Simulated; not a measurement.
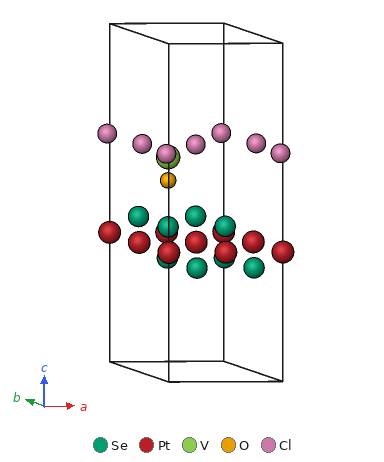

Spheres-only representation of a periodic structure, projected from the side at a slight tilt. The edges of the simulation cell are marked.

VPt4Se8Cl3O, a = 7.54 Å, b = 7.54 Å, c = 22.85 Å, α = 90.00°, β = 90.00°, γ = 120.00°.

The calculation: DFT PBE+D3(BJ), scalar-relativistic, plane waves, PAW, with plane waves up to 420 eV, a 3×3×1 grid in reciprocal space, Gaussian smearing of 0.1 eV, no spin polarisation.

Is it conducting or gapped at this level?

A semiconductor at this level, with a gap of 0.31 eV on the k-mesh (the true edges may lie between mesh points, so the gap can be somewhat smaller).

Starting structure: a structure based on an entry of the Crystallography Open Database, from which, or from its relaxed cell, a slab was cut and an adsorbate added. The atoms were relaxed in a fixed cell with DFT PBE+D3(BJ), scalar-relativistic, plane waves, PAW, but for four held in place.

The PBE+D3(BJ) relaxation behind this (17 atoms in its input) took 4.9 min on 4 threads of Arm Neoverse V1, with a peak memory of 2.4 GiB. The host was shared, and the program was a development build.
